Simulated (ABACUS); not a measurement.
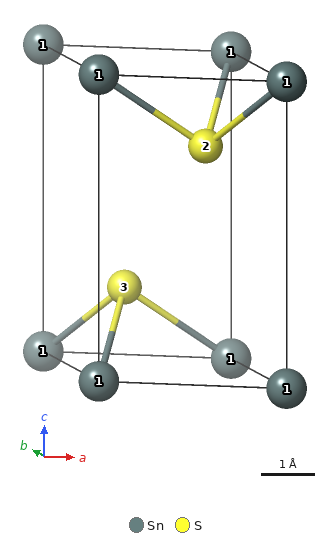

**Figure 1.** The input geometry (ball-and-stick view of the cell of the calculation, seen slightly off an axis; atoms are numbered from 1 in the order of the input). Near neighbours in the crystal (not all of them lie inside the picture): Sn has 6 S at 2.56 Å; S has 3 Sn at 2.56 Å.

**SnS$_{2}$: band-structure run (part 1 of 2)**

- system: SnS$_{2}$ (P-3m1, 3 atoms in the cell)
- method: Kohn-Sham DFT of a periodic cell, LDA, PseudoDojo NC SR 0.4.1 LDA standard, no spin polarisation (ABACUS 3.10.1)

The structure derives from an entry of the Crystallography Open Database.

### Input file
```
INPUT_PARAMETERS
suffix              SnS2
calculation         scf
basis_type          pw
pseudo_dir          ./
symmetry            1
dft_functional      pz
ecutwfc             73
pseudo_rcut         10
nspin               1
nbands              23
ks_solver           dav
smearing_method     fd
smearing_sigma      0.00367493
scf_thr             1e-08
scf_nmax            100
mixing_type         broyden
mixing_beta         0.7
cal_force           1
cal_stress          1
out_chg             1
kpar                4
```

### File STRU
```
ATOMIC_SPECIES
Sn 118.7100 Sn.upf
S 32.0600 S.upf

LATTICE_CONSTANT
1.8897261246

LATTICE_VECTORS
3.6390000000 0.0000000000 0.0000000000
-1.8195000000 3.1514664444 0.0000000000
0.0000000000 0.0000000000 5.8680000000

ATOMIC_POSITIONS
Direct

Sn
0.0
1
0.0000000000 0.0000000000 0.0000000000 1 1 1

S
0.0
2
0.6666666667 0.3333333333 0.7500000000 1 1 1
0.3333333333 0.6666666667 0.2500000000 1 1 1
```

### File KPT
```
K_POINTS
0
Gamma
6 6 4 0 0 0
```

Run on 4 threads of Intel Xeon (Sapphire Rapids), 16 GiB of memory available, shared host.

Run as:
```bash
OMP_NUM_THREADS=1 mpirun -np 4 abacus > log
```

### What the program printed
```
ABACUS v3.10.1

               Atomic-orbital Based Ab-initio Computation at UStc

 ------------------------------------------------------------------------------------

 READING GENERAL INFORMATION
                           global_out_dir = OUT.SnS2/
                           global_in_card = INPUT
                               pseudo_dir = ./
                              orbital_dir =
                                    DSIZE = 4
                                    GSIZE = 1

 READING UNITCELL INFORMATION
                                    ntype = 2
                  lattice constant (Bohr) = 1.88973
              lattice constant (Angstrom) = 1

 READING ATOM TYPE 1
                               atom label = Sn
                      L=0, number of zeta = 1
                      L=1, number of zeta = 1
                      L=2, number of zeta = 1
             number of atom for this type = 1

 READING ATOM TYPE 2
                               atom label = S
                      L=0, number of zeta = 1
                      L=1, number of zeta = 1
                      L=2, number of zeta = 1
             number of atom for this type = 2

                        TOTAL ATOM NUMBER = 3
DIRECT COORDINATES
    atom                   x                   y                   z     mag                  vx                  vy                  vz
taud_Sn1            0.0000000000        0.0000000000        0.0000000000  0.0000        0.0000000000        0.0000000000        0.0000000000
taud_S1            0.6666666667        0.3333333333        0.7500000000  0.0000        0.0000000000        0.0000000000        0.0000000000
taud_S2            0.3333333333        0.6666666667        0.2500000000  0.0000        0.0000000000        0.0000000000        0.0000000000

                          Volume (Bohr^3) = 454.131
                             Volume (A^3) = 67.2952

 Lattice vectors: (Cartesian coordinate: in unit of a_0)
               +3.639                  +0                  +0
              -1.8195            +3.15147                  +0
                   +0                  +0              +5.868
 Reciprocal vectors: (Cartesian coordinate: in unit of 2 pi/a_0)
            +0.274801           +0.158656                  -0
                   -0           +0.317313                  -0
                   +0                  -0           +0.170416
 The esolver type has been set to : ksdft_pw

                PAO radial cut off (Bohr) = 10

 Read in pseudopotential file is Sn.upf
                     pseudopotential type = NC
          exchange-correlation functional = SLAPWNOGXNOGC
                 nonlocal core correction = 1
                        valence electrons = 14
                                     lmax = 2
                           number of zeta = 3
                     number of projectors = 6
                           L of projector = 0
                           L of projector = 0
                           L of projector = 1
                           L of projector = 1
                           L of projector = 2
                           L of projector = 2
 XC functional updated to : pz
          exchange-correlation functional = PZ
                PAO radial cut off (Bohr) = 10

 Read in pseudopotential file is S.upf
                     pseudopotential type = NC
          exchange-correlation functional = SLAPWNOGXNOGC
                 nonlocal core correction = 1
                        valence electrons = 6
                                     lmax = 2
                           number of zeta = 2
                     number of projectors = 6
                           L of projector = 0
                           L of projector = 0
                           L of projector = 1
                           L of projector = 1
                           L of projector = 2
                           L of projector = 2
 XC functional updated to : pz
          exchange-correlation functional = PZ
     initial pseudo atomic orbital number = 17

 SETUP THE ELECTRONS NUMBER
            electron number of element Sn = 14
      total electron number of element Sn = 14
             electron number of element S = 6
       total electron number of element S = 12
            AUTOSET number of electrons:  = 26
                           occupied bands = 13
                                   NBANDS = 23
                                   NLOCAL = 27

%%%%%%%%%%%%%%%%%%%%%%%%%%%%%%%%%%%%%%%%%%%%%%%%%%%%%%%%%%%%%%%%%%%%%%%%%%%%%%%%%%%%%%%%%%%%%%%%%%%%%%%%%%
 Warning: the number of valence electrons in pseudopotential > 4 for Sn: [Kr] 4d10 5s2 5p2
 Pseudopotentials with additional electrons can yield (more) accurate outcomes, but may be less efficient.
 If you're confident that your chosen pseudopotential is appropriate, you can safely ignore this warning.
%%%%%%%%%%%%%%%%%%%%%%%%%%%%%%%%%%%%%%%%%%%%%%%%%%%%%%%%%%%%%%%%%%%%%%%%%%%%%%%%%%%%%%%%%%%%%%%%%%%%%%%%%%

 SETUP THE PLANE WAVE BASIS
 energy cutoff for charge/potential (unit:Ry) = 292
            fft grid for charge/potential = [ 40, 40, 64 ]
                        fft grid division = [ 1, 1, 1 ]
        big fft grid for charge/potential = [ 40, 40, 64 ]
                                     nbxx = 102400
                                     nrxx = 102400

 SETUP PLANE WAVES FOR CHARGE/POTENTIAL
                    number of plane waves = 38263
                         number of sticks = 955

 PARALLEL PW FOR CHARGE/POTENTIAL
     PROC   COLUMNS(POT)             PW
        1            955          38263
 --------------- sum -------------------
        1            955          38263
                            number of |g| = 1804
                                  max |g| = 26.407
                                  min |g| = 0

----------- Double Check Mixing Parameters Begin ------------
mixing_type: broyden
mixing_beta: 0.7
mixing_gg0: 1
mixing_gg0_min: 0.1
mixing_ndim: 8
----------- Double Check Mixing Parameters End ------------

 LATTICE VECTORS: (CARTESIAN COORDINATE: IN UNIT OF A0)
               +3.639                  +0                  +0
              -1.8195            +3.15147                  +0
                   +0                  +0              +5.868
                       right hand lattice = 1
                                   NORM_A = 3.639
                                   NORM_B = 3.639
                                   NORM_C = 5.868
                           ALPHA (DEGREE) = 90
                           BETA  (DEGREE) = 90
                           GAMMA (DEGREE) = 120

 The lattice vectors have been changed (STRU_SIMPLE.cif)

(for optimal symmetric configuration:)
                             BRAVAIS TYPE = 4
                     BRAVAIS LATTICE NAME = 04. Hexagonal cell
                                    ibrav = 4
                                    IBRAV = 4
                                  BRAVAIS = HEXAGONAL CELL
                       LATTICE CONSTANT A = 3.639
                                C/A RATIO = 1.61253
Original cell was already a primitive cell.
                        ROTATION MATRICES = 24
              PURE POINT GROUP OPERATIONS = 12
                   SPACE GROUP OPERATIONS = 12
                                       C2 = 3
                                       C3 = 2
                                       C4 = 0
                                       C6 = 0
                                       S1 = 3
                                       S3 = 0
                                       S4 = 0
                                       S6 = 2
                              POINT GROUP = D_3d
                                       C2 = 3
                                       C3 = 2
                                       C4 = 0
                                       C6 = 0
                                       S1 = 3
                                       S3 = 0
                                       S4 = 0
                                       S6 = 2
               POINT GROUP IN SPACE GROUP = D_3d

 SETUP K-POINTS
                                    nspin = 1
                   Input type of k points = Monkhorst-Pack(Gamma)
                                   nkstot = 144
                       right hand lattice = 1
(for reciprocal lattice: )
                             BRAVAIS TYPE = 4
                     BRAVAIS LATTICE NAME = 04. Hexagonal cell
                                    ibrav = 4
                       right hand lattice = 1
(for k-lattice: )
                             BRAVAIS TYPE = 4
                     BRAVAIS LATTICE NAME = 04. Hexagonal cell
                                    ibrav = 4
                       right hand lattice = 1
                        ROTATION MATRICES = 24
                               nkstot_ibz = 24
K-POINTS REDUCTION ACCORDING TO SYMMETRY
     IBZ    DIRECT_X    DIRECT_Y    DIRECT_Z  WEIGHT  ibz2bz
       1  0.00000000  0.00000000  0.00000000  0.0069       0
       2 -0.16666667  0.16666667  0.00000000  0.0417       1
       3 -0.33333333  0.33333333  0.00000000  0.0417       2
       4  0.50000000  0.50000000  0.00000000  0.0208       3
       5 -0.16666667  0.33333333  0.00000000  0.0417       7
       6  0.50000000  0.33333333  0.00000000  0.0833       8
       7  0.33333333  0.33333333  0.00000000  0.0139      14
       8  0.00000000  0.00000000  0.25000000  0.0139      36
       9 -0.16666667  0.16666667  0.25000000  0.0417      37
      10 -0.33333333  0.33333333  0.25000000  0.0417      38
      11  0.50000000  0.50000000  0.25000000  0.0417      39
      12  0.33333333 -0.33333333  0.25000000  0.0417      40
      13  0.16666667 -0.16666667  0.25000000  0.0417      41
      14 -0.16666667  0.33333333  0.25000000  0.0833      43
      15  0.50000000  0.33333333  0.25000000  0.0833      44
      16  0.33333333  0.50000000  0.25000000  0.0833      45
      17  0.33333333  0.33333333  0.25000000  0.0278      50
      18  0.00000000  0.00000000  0.50000000  0.0069      72
      19 -0.16666667  0.16666667  0.50000000  0.0417      73
      20 -0.33333333  0.33333333  0.50000000  0.0417      74
      21  0.50000000  0.50000000  0.50000000  0.0208      75
      22 -0.16666667  0.33333333  0.50000000  0.0417      79
      23  0.50000000  0.33333333  0.50000000  0.0833      80
      24  0.33333333  0.33333333  0.50000000  0.0139      86

                               nkstot now = 24
[... K-POINTS DIRECT COORDINATES: 24 rows ...]

           k-point number in this process = 6
       minimum distributed K point number = 6
[... stars of the k points ...]

[... K-POINTS CARTESIAN COORDINATES: 6 rows ...]

[... K-POINTS DIRECT COORDINATES: 6 rows ...]

 SETUP PLANE WAVES FOR WAVE FUNCTIONS
     energy cutoff for wavefunc (unit:Ry) = 73
              fft grid for wave functions = [ 40, 40, 64 ]
                    number of plane waves = 6483
                         number of sticks = 295

 PARALLEL PW FOR WAVE FUNCTIONS
     PROC   COLUMNS(POT)             PW
        1            295           6483
 --------------- sum -------------------
        1            295           6483

 SETUP NONLOCAL PSEUDOPOTENTIALS IN PLANE WAVE BASIS
 Sn non-local projectors:
 projector 1 L=0
 projector 2 L=0
 projector 3 L=1
 projector 4 L=1
 projector 5 L=2
 projector 6 L=2
 S non-local projectors:
 projector 1 L=0
 projector 2 L=0
 projector 3 L=1
 projector 4 L=1
 projector 5 L=2
 projector 6 L=2
      TOTAL NUMBER OF NONLOCAL PROJECTORS = 54

 Init Non-Local PseudoPotential table :
 Init Non-Local-Pseudopotential done.

                                     npwx = 4790

 Make real space PAO into reciprocal space.
       max mesh points in Pseudopotential = 1001
     dq(describe PAO in reciprocal space) = 0.01
                                    max q = 1030

 number of pseudo atomic orbitals for Sn is 3
WARNING: norm of atomic wavefunction # 2 of atomic type Sn is 0.999999, renormalized
WARNING: norm of atomic wavefunction # 3 of atomic type Sn is 0.999694, renormalized

 number of pseudo atomic orbitals for S is 2
WARNING: norm of atomic wavefunction # 2 of atomic type S is 0.999996, renormalized

 -------------------------------------------
 SELF-CONSISTENT
 -------------------------------------------
                                 init_chg = atomic

 PW ALGORITHM --------------- ION=   1  ELEC=   1--------------------------------

 Notice: Threshold on eigenvalues was too large.
 hsover_error=0.26 > DRHO=0.116998
 Origin diag ethr = 0.01
 New diag ethr = 0.000449994

 Density error is 0.117224979457
                          Error Threshold = 0.000449993648018
----------------------------------------------------------
     Energy           Rydberg                 eV
----------------------------------------------------------
 E_KohnSham     -201.4308656838      -2740.6075263720
 E_Harris       -203.2221805444      -2764.9796153891
 E_Fermi        0.5055910119         6.8789186188
----------------------------------------------------------

 PW ALGORITHM --------------- ION=   1  ELEC=   2--------------------------------
```
